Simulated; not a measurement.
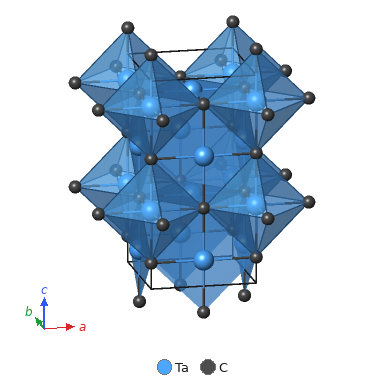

System: Ta₄C₃, space group Pm-3m (No. 221). The picture shows the cell.

Structure:
```xyz
14
Lattice="0.0000 -4.4248 0.0000 0.0000 0.0000 -4.4248 8.8496 0.0000 0.0000" Properties=species:S:1:pos:R:3 pbc="T T T"
Ta    7.7434   -2.2124   -2.2124
Ta    3.3186   -2.2124   -2.2124
Ta    1.1062    0.0000   -2.2124
Ta    5.5310    0.0000   -2.2124
Ta    1.1062   -2.2124   -4.4248
Ta    5.5310   -2.2124   -4.4248
Ta    3.3186   -4.4248   -4.4248
Ta    7.7434   -4.4248   -4.4248
C     1.1062    0.0000   -4.4248
C     5.5310    0.0000   -4.4248
C     7.7434   -2.2124   -4.4248
C     3.3186   -2.2124   -4.4248
C     3.3186   -4.4248   -2.2124
C     7.7434   -4.4248   -2.2124
```

Calculation: rigid slide of a crystal across a plane by tilting cell vector c, one fault a cell, unrelaxed, by plane-wave density functional theory with PAW datasets, free energies less that of the undisturbed cell; scalar-relativistic. Level: r2SCAN, no spin polarisation.

wave cutoff 500 eV; k mesh 9×9×5; occupations Gaussian; smearing width 0.15 eV; k shift (0, 0, 0) (mesh steps); start relaxed; height of the cut 0 (fraction of cell vector c); slip vector (1, -1) (multiples of cell vectors a and b).

The points at slip 0.5833, 0.6667, 0.75, 0.8333 and 0.9167 follow from computed ones by symmetry.

Describe the result: the fault energy against slip. The slip takes the values 0.0000, 0.0833, 0.1667, 0.2500, 0.3333, 0.4167, 0.5000, 0.5833, 0.6667, 0.7500, 0.8333, 0.9167.

The highest fault energy among the points, a lower bound to the barrier to rigid slip along this vector, is 3280 mJ/m² at slip 0.25; at slip 0.5 the energy lies below that of the undisturbed crystal (−362 mJ/m²), which is therefore not the lowest state along this slip. The spacing at cut is 2.21 Å.

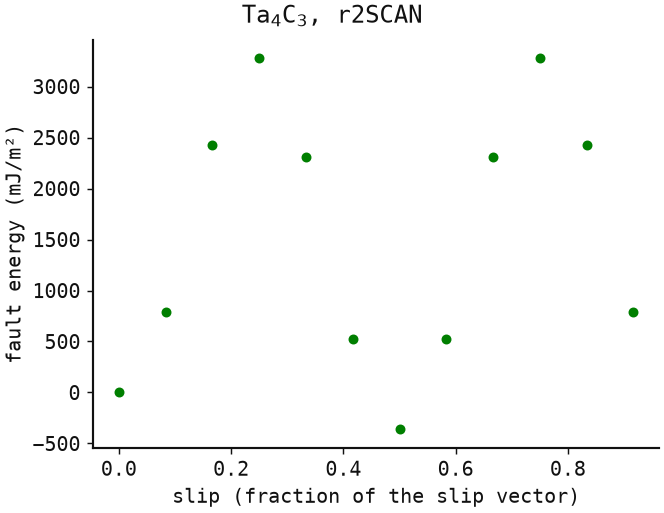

Time and hardware: 7 of the runs behind this (r2SCAN single point; inputs of 14 atoms) took 39 s to 2.2 min of wall time each (median 1.9 min), on 2 threads of virtual AMD Turin (Zen 5). Launch command: `dft run input.yaml --threads 2 --pin off --max-ram 5120MiB --backend cpu --events-out ev --progress --plain --runs-dir out`. The hosts were shared with other jobs. The program was a development build.
